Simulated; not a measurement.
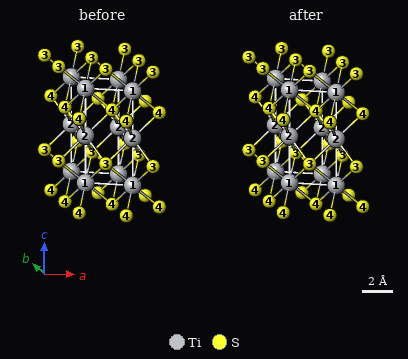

The structure of crystalline TiS (a generated structure, set up in P6_3/mmc) before (left) and after (right) a relaxation, at one scale.

A ball-and-stick model of the cell of the calculation, seen slightly off an axis.

Case: Se → S on all its sites, cell and atoms relaxed.

Level of theory: DFT PBEsol, scalar-relativistic, plane waves, PAW. (plane-wave cutoff 420 eV; k-point mesh 18 × 18 × 8; occupations gaussian; smearing width 0.1 eV; no spin polarisation; cell and atoms relaxed; force threshold 0.01 eV/Å; at most 60 steps)

> Describe what moved and what it gained.

Over 3 accepted moves (4 points after the start) the energy falls by 8.2 meV per atom. All forces vanish by symmetry, so only the cell relaxes. The pressure goes from −4.98 to 0.01 GPa. The SCF was repeated once at an unchanged geometry on a basis and grid sized afresh for the cell, which shifted the energy by less than 0.05 meV per atom at most. No atom moves by more than 0.005 Å relative to the cell. Cell: a = b 3.235 → 3.207 Å (−0.9 %), c 6.508 → 6.407 Å (−1.6 %). Volume −3.3 %. Among the contacts that change: Ti1–S3 2.477 → 2.448 Å. The space group stays P6_3/mmc (No. 194).

The PBEsol cell relaxation behind this (4 atoms in its input) took 77 s of wall time on one thread of Arm Neoverse V1, with a peak memory of 0.49 GiB. Launch command: `dft run input.yaml --threads 1 --pin off --max-ram 2560MiB --backend cpu --events-out ev --progress --plain --runs-dir out`. The host was shared, so the time is rough. The program was a development build.
